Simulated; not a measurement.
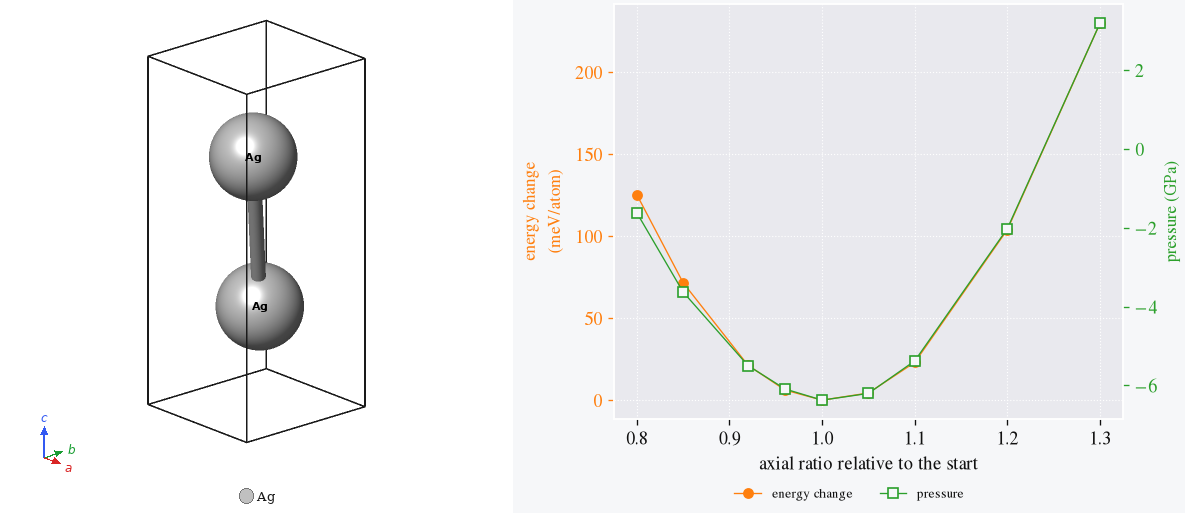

The picture above shows the energy change and pressure against relative axial ratio for Ag, space group P6_3/mmc (No. 194). The cell is drawn beside the plot.

The given structure:
```yaml
crystal:
  lattice:
    - [2.93000, 0.00000, 0.00000]
    - [-1.46500, 2.53745, 0.00000]
    - [0.00000, 0.00000, 4.79000]
  atoms:
    - { symbol: Ag, position: [0.33333, 0.66667, 0.25000] }
    - { symbol: Ag, position: [0.66667, 0.33333, 0.75000] }
```

Calculation: deformation of a crystal at fixed volume, lengths along the axis scaled against those across it, fractional coordinates fixed, by plane-wave density functional theory with PAW datasets, free energies less that of the undisturbed cell, pressure positive in compression; scalar-relativistic. Level: PBEsol, no spin polarisation.

wave cutoff 420 eV; k mesh 21×21×12; occupations Gaussian; smearing width 0.15 eV; k shift (0, 0, 0) (mesh steps); start as given; path axial; axis direction (0, 0, 1) (Cartesian unit vector).

Q: Where is the energy change lowest, and are there other minima?

A: The lowest computed point is at relative axial ratio 1.00 (0 meV/atom), in a single well.

Q: What does the pressure do across the range?

A: It goes from −1.619 GPa at relative axial ratio 0.80 to 3.192 GPa at 1.30, not monotonically, with a low of −6.372 GPa at 1.00, and changes sign near 1.24.

Note: reference crystal is not relaxed; the atomic fractions, and in a volume scan the shape, are frozen while scaling, which makes layered, chain and framework solids too stiff.

Time and hardware: 8 of the runs behind this (PBEsol single point; inputs of 2 atoms) needed 6.5 to 10 s of wall time each (median 7 s), on one thread of Intel Xeon 6975P-C (Granite Rapids). Launch command: `dft run input.yaml --threads 1 --pin off --max-ram 2560MiB --backend cpu --events-out ev --progress --plain --runs-dir out`. The hosts were shared, so the times are rough. The program was a development build.
